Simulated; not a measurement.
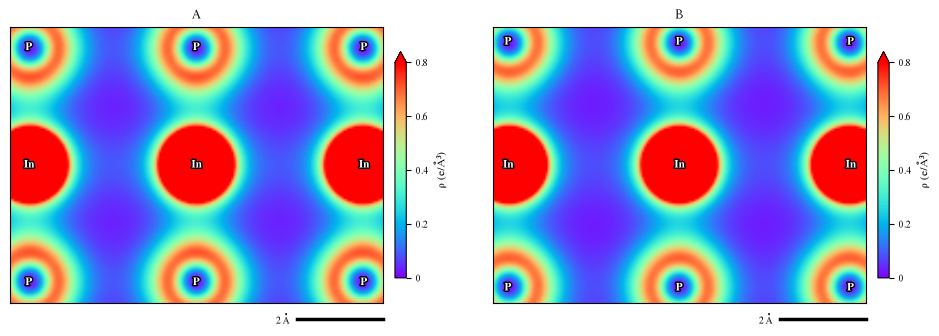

InP. The valence charge density (pseudo) of two cells that differ in size and shape, on the (011̄) plane of each (indices in the axes of the calculation cell), at one length scale and on one colour scale; one has 20.6 and the other 22.6 Å³ an atom.

Method: DFT PBE, scalar-relativistic, plane waves, PAW.

The density is the valence pseudo-density of a PAW calculation; it isn't the true density close to the nuclei.

The larger cell:

```yaml
crystal:
  lattice:
    - [0.00000, 2.85327, 2.77016]
    - [2.85327, 0.00000, 2.77016]
    - [2.85327, 2.85327, 0.00000]
  atoms:
    - { symbol: In, position: [0.00000, 0.00000, 0.00000] }
    - { symbol: P, position: [0.50000, 0.50000, 0.50000] }
```

The smaller cell: a = 3.888 Å, b = 3.888 Å, c = 3.859 Å, α = 60.25°, β = 60.25°, γ = 59.50°.

### Which is the denser cell? Describe the effect of the change.

Panel A is the smaller cell, by 9 % in volume. From the larger cell to the smaller, one In–P contact goes from 2.85 to 2.73 Å, and the density at its midpoint from 0.26 to 0.31 e/Å³; the pressure goes from −3.6 to 2.4 GPa.

Run times: of two timed runs behind this (PBE single point; inputs of 2 atoms), the shorter took 31 s of wall time and the longer 38 s, on 2 threads of Intel Xeon at 2.5 GHz (Skylake/Cascade Lake). The hosts were shared, and the program was a development build.
